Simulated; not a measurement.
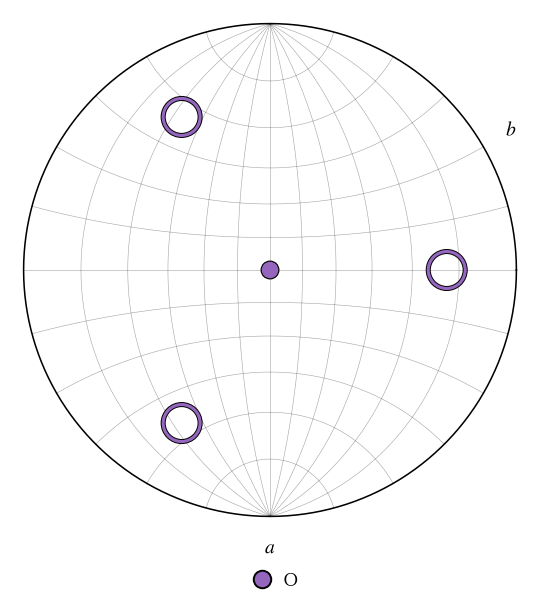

Directions from one zinc atom at (1/3, 2/3, 0.002) to its bonded neighbours, in stereographic projection down c (filled: above the plane of the page or in it, open: below). Crystal: ZnO, the geometry relaxed with the program, DFT PBEsol, scalar-relativistic, plane waves, PAW. Symmetry computed with spglib at a tolerance of 0.002 Å; standard conventional cell.

Neighbours are counted up to 2.29 Å for O.

```cif
data_structure
_symmetry_space_group_name_H-M 'P 1'
_symmetry_Int_Tables_number 1
_cell_length_a 3.2300
_cell_length_b 3.2300
_cell_length_c 5.2144
_cell_angle_alpha 90.000
_cell_angle_beta 90.000
_cell_angle_gamma 120.000
_cell_volume 47.11
loop_
_atom_site_label
_atom_site_type_symbol
_atom_site_fract_x
_atom_site_fract_y
_atom_site_fract_z
_atom_site_occupancy
Zn1 Zn 0.33333 0.66667 0.00159 1
Zn2 Zn 0.66667 0.33333 0.50159 1
O1 O 0.33333 0.66667 0.38051 1
O2 O 0.66667 0.33333 0.88051 1
```

Q: How many neighbours are there, and at what angles?

A: 4: 3 O at 1.97 Å, 1 O at 1.98 Å. Angles between bonds: 109° (3×), 110° (3×).

Q: What is the site's symmetry in the crystal?

A: Point group 3m (C3v), order 6: one threefold axis, three mirror planes. In P6_3mc (No. 186) this is Wyckoff position 2b.

The PBEsol cell relaxation behind this (4 atoms in its input) needed 29 s on 4 threads (processor not recorded). The program was a development build.
